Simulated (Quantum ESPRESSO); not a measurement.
## Single-point calculation, with input and output: PtSe2 (part 4 of 4)

The same run, continued: PtSe2 (6 atoms in the cell); Kohn-Sham DFT of a periodic cell, PBEsol, DFT+U, GBRV 1.5 PBEsol, spin-polarised (Quantum ESPRESSO 7.5); cutoff 612.26 eV, 5×5×5 k-mesh, Gaussian smearing of 0.05 eV, collinear spins. The structure derives from an entry of the Crystallography Open Database.

Geometry of the input (Å; fractional positions):
```
-1.8620  3.2251  5.0620
3.7240  0.0000  5.0620
1.8620  3.2251  0.0000
Pt 0.0000  0.0000  0.0000
Se 0.2917  0.9583  0.3750
Se 0.2083  0.5417  0.1250
Pt 0.5000  0.5000  0.5000
Se 0.7917  0.4583  0.8750
Se 0.7083  0.0417  0.6250
```

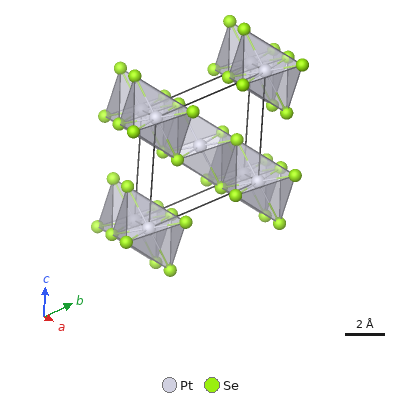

Figure 1. The structure as given in the input (polyhedral view of the reduced cell, seen slightly off an axis; polyhedra are completed across the faces of the cell). An atom can appear more than once, as a periodic image.

The program's output, continued:
```
   -42.2032 -42.1993 -42.1982 -42.1972 -42.1006 -42.0999  -4.1357  -3.5063
    -2.7691  -2.4092   3.7772   3.8149   4.2643   4.3732   4.5279   4.6378
     5.4129   5.4747   5.4894   5.5192   7.1017   7.3453   8.0586   8.5410
     8.5962   8.7605   9.1589   9.4682  12.3464  12.6357  12.6386  12.9728
    15.8027  16.4992  17.1027  17.3151  17.8239  18.8390  19.2233  19.3974
    19.7642

          k = 0.1688-0.4871-0.1241 (  4181 PWs)   bands (ev):

   -42.2043 -42.2022 -42.1995 -42.1975 -42.1002 -42.0997  -3.9667  -3.2186
    -2.8325  -2.3060   3.6912   3.7734   4.1033   4.4126   4.5703   4.9937
     5.1270   5.2955   5.5953   5.6392   6.5826   6.7167   8.1623   8.3997
     8.6449   8.7970   8.9778  10.5094  11.4620  11.4710  12.4231  12.5674
    15.8982  16.4801  17.3253  17.4584  18.5050  18.7236  18.8461  19.3236
    20.2443

          k = 0.6750 0.3897-0.4966 (  4172 PWs)   bands (ev):

   -42.2079 -42.2074 -42.1990 -42.1979 -42.0996 -42.0992  -3.2415  -3.1019
    -2.6564  -2.5900   3.0568   3.3372   4.5258   4.5666   4.6007   4.7986
     5.5397   5.7322   5.8803   6.2641   6.5149   6.7169   7.3710   7.4122
     7.4290   8.5315   8.9292   9.9563  11.3149  11.7125  11.8686  12.5555
    15.1091  15.7109  15.9313  17.0734  18.0094  19.3114  19.8938  20.8534
    21.0172

          k = 0.5063 0.0974-0.3724 (  4191 PWs)   bands (ev):

   -42.2042 -42.2022 -42.1995 -42.1975 -42.1002 -42.0997  -3.7486  -3.4721
    -2.6096  -2.5611   3.6046   3.9028   4.3153   4.4529   4.7527   4.7919
     5.0242   5.1114   5.5462   5.8043   6.4874   6.7680   7.7111   8.5119
     8.9287   9.2449   9.5664  10.0588  11.0842  11.4020  12.2189  12.4970
    15.5628  16.2173  17.2147  17.8559  18.2873  18.5681  18.8231  19.2424
    20.0541

          k = 0.1688-0.0974-0.3724 (  4186 PWs)   bands (ev):

   -42.2064 -42.1990 -42.1964 -42.1961 -42.1010 -42.0995  -4.2971  -3.1267
    -2.8054  -2.5927   3.4631   3.8245   4.1132   4.2804   4.7089   4.8894
     5.5892   5.6159   5.6171   5.8395   6.8030   7.3788   7.7586   7.9606
     8.0116   8.9156   9.4637  10.5727  11.9063  12.7097  12.8721  13.1008
    15.2613  15.9021  16.7541  16.8819  18.0822  18.1878  19.2537  19.3146
    19.6921

          k = 0.3375 0.1949-0.4966 (  4194 PWs)   bands (ev):

   -42.2056 -42.2013 -42.2003 -42.1962 -42.1006 -42.0993  -3.8380  -3.1009
    -2.8363  -2.6652   3.6751   3.8511   4.3240   4.3754   4.7602   4.9510
     5.0035   5.2418   5.4756   5.9747   6.3094   7.1134   7.3794   8.0790
     9.1957   9.2222   9.6838  10.2123  11.4484  11.5476  11.8288  11.9893
    15.3909  15.6314  17.1174  17.9678  18.5758  19.0577  19.3625  19.6136
    20.0246

          k =-0.5063 0.2923 0.1241 (  4209 PWs)   bands (ev):

   -42.2032 -42.1993 -42.1982 -42.1972 -42.1006 -42.0999  -3.8059  -3.7613
    -2.8893  -2.4502   3.7656   3.9955   4.3557   4.3741   4.6181   4.6547
     5.4107   5.4153   5.4557   5.5006   6.9085   7.3706   7.9022   8.5714
     8.6296   8.7133   9.3330   9.8594  11.6671  12.5669  12.6291  13.0306
    15.8248  16.1760  17.3922  17.6342  18.1606  18.5232  19.0575  19.1666
    19.5394

          k =-0.8438-0.2923 0.3724 (  4176 PWs)   bands (ev):

   -42.2079 -42.2074 -42.1990 -42.1979 -42.0996 -42.0993  -3.3435  -3.1335
    -2.5670  -2.5072   3.1151   3.2204   4.4041   4.5372   4.6413   4.8651
     5.6853   5.7023   5.8729   6.1623   6.4975   6.6342   7.1410   7.7340
     7.7527   8.1761   9.2758   9.4569  11.3339  11.5715  12.4978  12.5193
    15.2371  15.3639  16.1543  16.4682  19.2555  19.4344  20.1024  20.1747
    20.6588

     the Fermi energy is    10.9582 ev

!    total energy              =    -594.23701371 Ry
     estimated scf accuracy    <       0.00000002 Ry
     smearing contrib. (-TS)   =      -0.00014813 Ry
     internal energy E=F+TS    =    -594.23686559 Ry

     The total energy is F=E-TS. E is the sum of the following terms:
     one-electron contribution =    -181.63696665 Ry
     hartree contribution      =     121.97414613 Ry
     xc contribution           =    -231.10066474 Ry
     ewald contribution        =    -303.72783395 Ry
     Hubbard energy            =       0.25445363 Ry

     total magnetization       =     0.00 Bohr mag/cell
     absolute magnetization    =     0.00 Bohr mag/cell

     convergence has been achieved in  11 iterations

     negative rho (up, down):  1.741E-01 1.741E-01

     Forces acting on atoms (cartesian axes, Ry/au):

     atom    1 type  1   force =     0.00002792   -0.00001612   -0.00008825
     atom    2 type  2   force =     0.00085068   -0.00049114    0.01494976
     atom    3 type  2   force =    -0.00085185    0.00049181   -0.01487181
     atom    4 type  3   force =    -0.00002544    0.00001469   -0.00006506
     atom    5 type  4   force =     0.00084626   -0.00048859    0.01494008
     atom    6 type  4   force =    -0.00084758    0.00048935   -0.01486472

     Total force =     0.029878     Total SCF correction =     0.000311

     Computing stress (Cartesian axis) and pressure

     negative rho (up, down):  1.741E-01 1.741E-01
          total   stress  (Ry/bohr**3)                   (kbar)     P=       18.89
   0.00017710  -0.00000609   0.00002004           26.05       -0.90        2.95
  -0.00000609   0.00017007  -0.00001157           -0.90       25.02       -1.70
   0.00002004  -0.00001157   0.00003811            2.95       -1.70        5.61

=------------------------------------------------------------------------------=
   JOB DONE.
=------------------------------------------------------------------------------=
```

Results in brief:

```tsv
quantity	value
outcome	converged
space group (tolerance 0.01 Å)	P-3m1 (164)
electrons treated	56
free energy	−8085.0065 eV
Fermi energy	10.958 eV
gap on the k-point mesh	none (metallic)
net moment of the cell	0.00 μB
integrated absolute moment	0.00 μB
pressure	1.89 GPa
largest force (length of the vector)	0.385 eV/Å
hardware	2 threads of Arm Neoverse V2, 24 GiB of memory available, shared host
wall time	3.7 min (CPU time 7.4 min)
peak memory	0.86 GiB
```

Notes:

Notes on the run: negative rho. Points of doubt noted for this run: coarse mesh. Spin–orbit coupling is left out, which matters for Pt.
